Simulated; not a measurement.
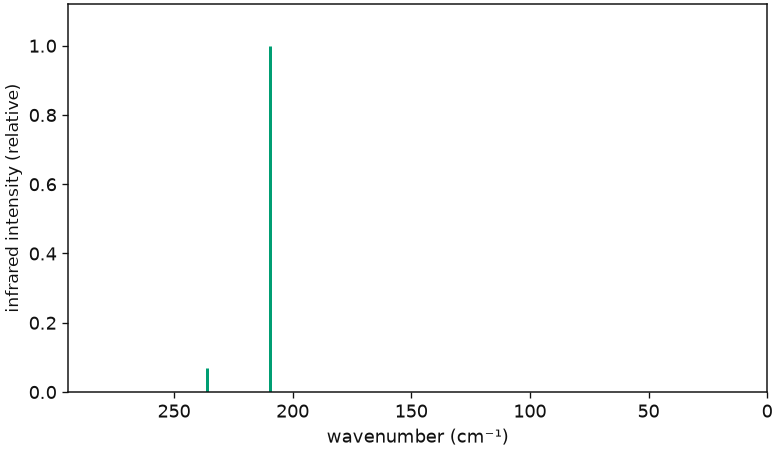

The picture above shows the infrared spectrum of the zone-centre phonons for GaSe, space group P6_3/mmc (No. 194). The spectrum is scaled to its strongest line. These are zero-field (TO) frequencies; inactive modes don't show.

Starting cell:
```
CELL_PARAMETERS angstrom
3.74600 0.00000 0.00000
-1.87300 3.24413 0.00000
0.00000 0.00000 16.38311
ATOMIC_POSITIONS crystal
Ga 0.33333 0.66667 0.17577
Ga 0.66667 0.33333 0.67577
Ga 0.33333 0.66667 0.32423
Ga 0.66667 0.33333 0.82423
Se 0.33333 0.66667 0.60421
Se 0.66667 0.33333 0.10421
Se 0.33333 0.66667 0.89579
Se 0.66667 0.33333 0.39579
```

Method: infrared-active and silent optical phonons at the zone centre of an insulator with atoms at rest in the given cell, intensity summed over the level, zero macroscopic field, imaginary frequencies are negative; PAW. Level: PBEsol, no spin polarisation.

- wave cutoff: 420 eV
- k mesh: 12×12×2
- occupations: fixed
- pressure: 0 GPa

Which are the strongest infrared lines?

The strongest infrared line is at 209.4 cm⁻¹, followed by 236.2 (7 % of it).

Note: response not fully shown to be converged on the k mesh.

The computed values:

```tsv
frequency (cm⁻¹)	degeneracy	infrared ((D/Å)²/amu)
12.7	2	0
22.2	1	0
53.9	2	0
55.0	2	0
125.5	1	0
127.3	1	0
203.8	2	0
203.9	2	0
209.3	2	0
209.4	2	24.1
236.2	1	1.64
242.3	1	0
303.8	1	0
304.1	1	0
```

Cost: the PBEsol phonon run behind this took 15 min (wall time) on 2 threads of Arm Neoverse V2, with a peak memory of 4.5 GiB. The command was `dft run input.yaml --threads 2 --pin off --max-ram 7168MiB --backend cpu --events-out ev --progress --plain --runs-dir out`. The host was shared, so the time is rough. The program was a development build.
